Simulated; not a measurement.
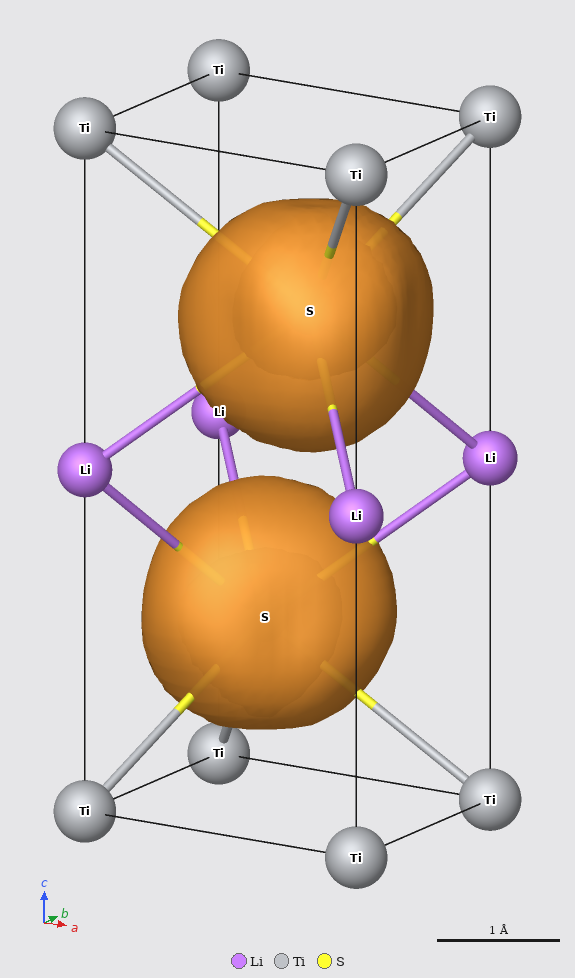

LiTiS₂. Isosurface of the electron localisation function at 0.8 (orange), seen slightly off an axis. Only the valence region is drawn (cores and ρ < 0.01 e/Å³ removed). Sticks mark near contacts.

Space group P-3m1; computed pressure about 9 GPa in this cell; computed without spin polarisation.

Level of theory: DFT PBE, plane waves, PAW.

Describe the localisation domains.

Answer. The ELF exceeds this value in two regions wrapped around S (the valence shell of each), counted in one cell of 4 atoms. Regions shared between cells count once.

Values along the shortest contacts:
Li–S (2.43 Å): the ELF peaks at about 0.90 in the valence shell of S, 0.9 Å from its nucleus, and is about 0.75 at the midpoint. Ti–S (2.43 Å): the ELF peaks at about 0.85 in the valence shell of S, 0.8 Å from its nucleus, and is about 0.45 at the midpoint.

The run behind this (4 atoms in its input) took 11 s of wall time on one thread (processor not recorded). The program was a development build.
